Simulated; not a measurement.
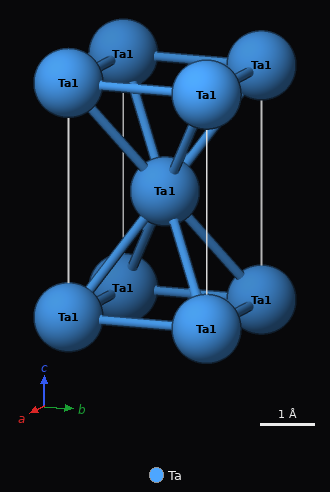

Figure 1. The input geometry of run 1 (ball-and-stick view of the cell 2 times as large as that of the calculation, set on its symmetry axes, seen slightly off an axis; atoms are numbered from 1 in the order of the input).

## Ta: one change and its effect

System: Ta (I4/mmm, 1 atom in the cell).
Method of run 1: DFT PBE, scalar-relativistic, plane waves, PAW, PAW set soft_1, no spin polarisation.

The structure derives from an entry of the Crystallography Open Database. Text and figures count atoms from 1; the logs count them from 0 in places.

## Input file, run 1
```yaml
crystal:
  lattice:
    - [-1.3958082137, 1.3958082137, 2.2518573911]
    - [1.3958082137, -1.3958082137, 2.2518573911]
    - [1.3958082137, 1.3958082137, -2.2518573911]
  atoms:
    - { symbol: Ta, position: [0.0, 0.0, 0.0] }
basis:
  ecutwfc: 420
kpoints:
  mp_grid: { grid: [20, 20, 20] }
hamiltonian:
  xc: pbe
  pseudopotentials: { kind: paw, paw: { folder: soft_1 } }
scf:
  occupations: { method: gaussian, width: 0.15 }
output:
  forces: true
  stress: true
  eigenvalues: true
```

Command:
```bash
dft run input.yaml --threads 1 --pin off --max-ram 2048MiB --backend cpu --events-out ev --progress --plain --runs-dir out
```

Hardware: 1 thread of AMD EPYC (Zen 5), 64 GiB of memory available, shared host.

## Output, shortened to warnings, some set-up lines, iterations and results (run 1)
```
Basis set: ecut = 420 eV, 339 PW (Γ), exchange–correlation on 48×48×48 points (8 copies of the dense FFT grid, shifted against one another)
Symmetry: 16 space group operations
k-points: 641 of 8000
Initial density: superposition of atomic densities (chi_scale 0.1, normalization cell)
[...]
SCF iter   1: F=—  HF=-9933.117669 eV  |F-HF|=—  |Δ(HF+E_count)|=         —  Δρ=4.37e-2  dr2=3.11e-1  ethr=3.10e-3  ⟨swp⟩=5.0  Hψ=36455  notcnv=0
SCF iter   2: F=—  HF=-9933.016902 eV  |F-HF|=—  |Δ(HF+E_count)|=   1.01e-1  Δρ=1.75e-2  dr2=2.79e-2  ethr=2.39e-3  ⟨swp⟩=2.6  Hψ=16440  notcnv=0  defer=116
SCF iter   3: F=—  HF=-9933.014858 eV  |F-HF|=—  |Δ(HF+E_count)|=   2.04e-3  Δρ=4.68e-3  dr2=1.38e-3  ethr=2.14e-4  ⟨swp⟩=2.0  Hψ=9725  notcnv=0  defer=116
SCF iter   4: F=—  HF=-9933.015059 eV  |F-HF|=—  |Δ(HF+E_count)|=   2.01e-4  Δρ=1.89e-4  dr2=1.69e-6  ethr=1.06e-5  ⟨swp⟩=1.0  Hψ=6935  notcnv=0  defer=116
SCF iter   5: F=—  HF=-9933.015061 eV  |F-HF|=—  |Δ(HF+E_count)|=   1.87e-6  Δρ=4.00e-5  dr2=6.06e-8  ethr=7.69e-10  ⟨swp⟩=7.2  Hψ=35462  notcnv=0
SCF iter   6: F=-9933.015061 eV  HF=-9933.015061 eV  |F-HF|=1.09e-11  |Δ(HF+E_count)|=  9.64e-11  Δρ=1.67e-6  dr2=1.40e-10  ethr=4.66e-10  ⟨swp⟩=2.0  Hψ=24864  notcnv=0
SCF 1 converged in 6 iterations: F = -9933.015061 eV  dr2 = 1.40e-10
SCF converged after 6 iterations
Free energy (F): -9933.015061 eV
Harris-Foulkes:  -9933.015061 eV  (|F-HF|=1.09e-11)
Internal energy: -9933.001414 eV  (E = F + TS)
E sigma→0 (E₀):  -9933.008237 eV
Entropy (-TS):   -0.013646 eV (-13.646 meV/atom)
Fermi energy:    19.364636 eV
--- Per-component energies (eV) ---
  E_band       = -97.394865
  E_kinetic    = 395.061145
  E_local      = -533.878005  (includes V_loc(G=0)·N_el)
  E_nonlocal   = -10.843789
  E_hartree    = 194.891727
  E_xc         = -321.801333
  E_vxc        = -234.350272  (∫ρ·V_xc dr)
  E_paw        = -8304.754018  (= ΣΔE_a)
  E_vpaw       = -103.167298  (= ΣTr[D̂ρ^β])
  E_aug_tail   = 0.000094  (compensation charges beyond the density's cutoff)
  E_ewald      = -1351.677234
  E_smearing   = -0.013646  (= −TS)
  E_closure    = 0.000000  (closes the sum)
  Σ components = -9933.015061   (vs F -9933.015061, Δ=0.00e0)
--- Forces (eV/Å), atoms counted from 1 ---
  atom   1  Ta    -0.00000000     0.00000000     0.00000000
  max |Σ_I F_I| component: 3.94e-31 eV/Å
--- Stress (GPa, compression-positive) ---
       10.155231       0.000000      -0.000000
        0.000000      10.155231       0.000000
        0.000000       0.000000      18.948964
  P = ⅓ Tr σ = 13.0865 GPa (130.865 kbar)
```

For run 2 the input was changed thus:
```diff
-  ecutwfc: 420
+  ecutrho_ratio: 4
```

How does run 2 compare with run 1?

The energy doesn't change within 0.01 meV per atom. The number of SCF iterations is the same.

## Output, shortened to warnings, some set-up lines, iterations and results (run 2)
```
Basis set: ecut = 420 eV, 339 PW (Γ), exchange–correlation on 48×48×48 points (8 copies of the dense FFT grid, shifted against one another)
Symmetry: 16 space group operations
k-points: 641 of 8000
Initial density: superposition of atomic densities (chi_scale 0.1, normalization cell)
[...]
SCF iter   1: F=—  HF=-9933.117669 eV  |F-HF|=—  |Δ(HF+E_count)|=         —  Δρ=4.37e-2  dr2=3.11e-1  ethr=3.10e-3  ⟨swp⟩=5.0  Hψ=36455  notcnv=0
SCF iter   2: F=—  HF=-9933.016902 eV  |F-HF|=—  |Δ(HF+E_count)|=   1.01e-1  Δρ=1.75e-2  dr2=2.79e-2  ethr=2.39e-3  ⟨swp⟩=2.6  Hψ=16440  notcnv=0  defer=116
SCF iter   3: F=—  HF=-9933.014858 eV  |F-HF|=—  |Δ(HF+E_count)|=   2.04e-3  Δρ=4.68e-3  dr2=1.38e-3  ethr=2.14e-4  ⟨swp⟩=2.0  Hψ=9725  notcnv=0  defer=116
SCF iter   4: F=—  HF=-9933.015059 eV  |F-HF|=—  |Δ(HF+E_count)|=   2.01e-4  Δρ=1.89e-4  dr2=1.69e-6  ethr=1.06e-5  ⟨swp⟩=1.0  Hψ=6935  notcnv=0  defer=116
SCF iter   5: F=—  HF=-9933.015061 eV  |F-HF|=—  |Δ(HF+E_count)|=   1.87e-6  Δρ=4.00e-5  dr2=6.06e-8  ethr=7.69e-10  ⟨swp⟩=7.2  Hψ=35462  notcnv=0
SCF iter   6: F=-9933.015061 eV  HF=-9933.015061 eV  |F-HF|=1.09e-11  |Δ(HF+E_count)|=  9.64e-11  Δρ=1.67e-6  dr2=1.40e-10  ethr=4.66e-10  ⟨swp⟩=2.0  Hψ=24864  notcnv=0
SCF 1 converged in 6 iterations: F = -9933.015061 eV  dr2 = 1.40e-10
SCF converged after 6 iterations
Free energy (F): -9933.015061 eV
Harris-Foulkes:  -9933.015061 eV  (|F-HF|=1.09e-11)
Internal energy: -9933.001414 eV  (E = F + TS)
E sigma→0 (E₀):  -9933.008237 eV
Entropy (-TS):   -0.013646 eV (-13.646 meV/atom)
Fermi energy:    19.364636 eV
--- Per-component energies (eV) ---
  E_band       = -97.394865
  E_kinetic    = 395.061145
  E_local      = -533.878005  (includes V_loc(G=0)·N_el)
  E_nonlocal   = -10.843789
  E_hartree    = 194.891727
  E_xc         = -321.801333
  E_vxc        = -234.350272  (∫ρ·V_xc dr)
  E_paw        = -8304.754018  (= ΣΔE_a)
  E_vpaw       = -103.167298  (= ΣTr[D̂ρ^β])
  E_aug_tail   = 0.000094  (compensation charges beyond the density's cutoff)
  E_ewald      = -1351.677234
  E_smearing   = -0.013646  (= −TS)
  E_closure    = 0.000000  (closes the sum)
  Σ components = -9933.015061   (vs F -9933.015061, Δ=0.00e0)
--- Forces (eV/Å), atoms counted from 1 ---
  atom   1  Ta    -0.00000000     0.00000000     0.00000000
  max |Σ_I F_I| component: 3.94e-31 eV/Å
--- Stress (GPa, compression-positive) ---
       10.155231       0.000000      -0.000000
        0.000000      10.155231       0.000000
        0.000000       0.000000      18.948964
  P = ⅓ Tr σ = 13.0865 GPa (130.865 kbar)
```

## The two runs side by side

| quantity | run 1 | run 2 |
| --- | --- | --- |
| outcome | converged | converged |
| free energy per atom (eV) | −9933.0151 | −9933.0151 |
| energy per atom, smearing taken to zero (eV) | −9933.0082 | −9933.0082 |
| gap on the mesh (eV) | 0.00 | 0.00 |
| pressure (GPa) | 13.09 | 13.09 |
| largest force (eV/Å) | 0.000 | 0.000 |
| SCF iterations | 6 | 6 |
| irreducible k-points | 641 | 641 |
| plane waves at Γ | 339 | 339 |
| wall time (shared host) | 3.1 s | 3.2 s |

For both runs: Spin–orbit coupling is left out, which matters for Ta.
